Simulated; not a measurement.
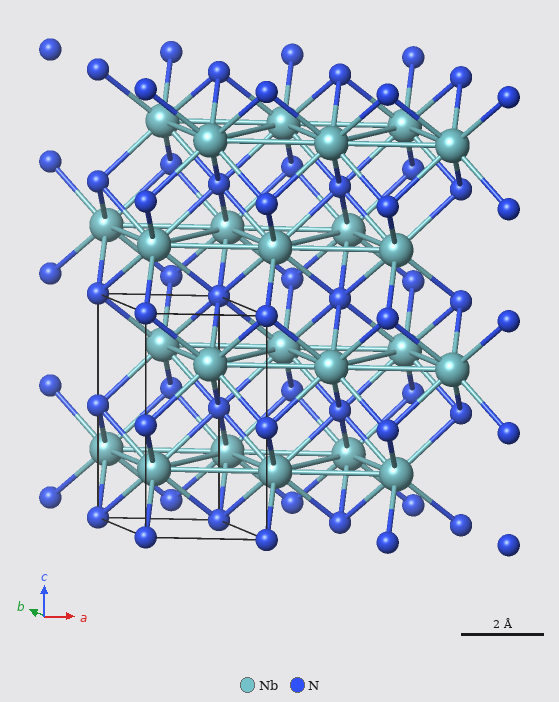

The structure (ball-and-stick view of the cell of the calculation, repeated 3 × 2 × 2, seen slightly off an axis). An atom can appear more than once, as a periodic image.

# Single-point calculation, with input and output: NbN

The run: single-point calculation of NbN (4 atoms in the cell). Method and program: DFT, PBE, plane waves, PAW, spin-orbit coupling.

The structure derives from an entry of the Crystallography Open Database.

**The input**
```yaml
crystal:
  lattice:
    - [2.983057058069, 2.886748196878e-11, 0.0]
    - [-1.49152852906, 2.583403193212, 0.0]
    - [0.0, 0.0, 5.5699740294]
  atoms:
    - { symbol: Nb, position: [0.3333333333333, 0.6666666666667, 0.25], spin: 2.0, spin_axis: [0.0, 0.0, 1.0] }
    - { symbol: Nb, position: [0.6666666666667, 0.3333333333333, 0.75], spin: 2.0, spin_axis: [0.0, 0.0, 1.0] }
    - { symbol: "N", position: [0.0, 0.0, 0.0] }
    - { symbol: "N", position: [0.0, 0.0, 0.5] }
basis:
  ecutwfc: 420
  ecutrho_ratio: 4
kpoints:
  mp_grid: { grid: [0, 14, 6] }
hamiltonian:
  xc: pbe
scf:
  occupations: { method: gaussian, width: 0.05 }
  max_iter: 60
output:
  forces: true
  stress: true
magnetization:
  noncollinear: true
  spin_orbit: true
```

Hardware: 4 threads of Arm Neoverse V2, 24 GiB of memory available, shared host.

Launch command:
```bash
dft run input.yaml --threads 4 --pin off --max-ram 7168MiB --backend cpu --events-out ev --progress --plain --runs-dir out
```

**Log**
```
Error: invalid value for `kpoints.mp_grid.grid`: each dimension must be in 1..=255
```

**Outcome**

```tsv
quantity	value
outcome	refused by the program
space group (tolerance 0.01 Å)	P6₃/mmc (194)
```

**Diagnosis**

The input was spoiled on purpose: a mesh with a zero or a mesh and a spacing (`kpoints.mp_grid.grid`). The program refused the input: “invalid value for `kpoints.mp_grid.grid`: each dimension must be in 1..=255”

The run behind this (4 atoms in its input) lasted 0.07 s of wall time on 4 threads of Arm Neoverse V2. The machine was shared, and the program was a development build.
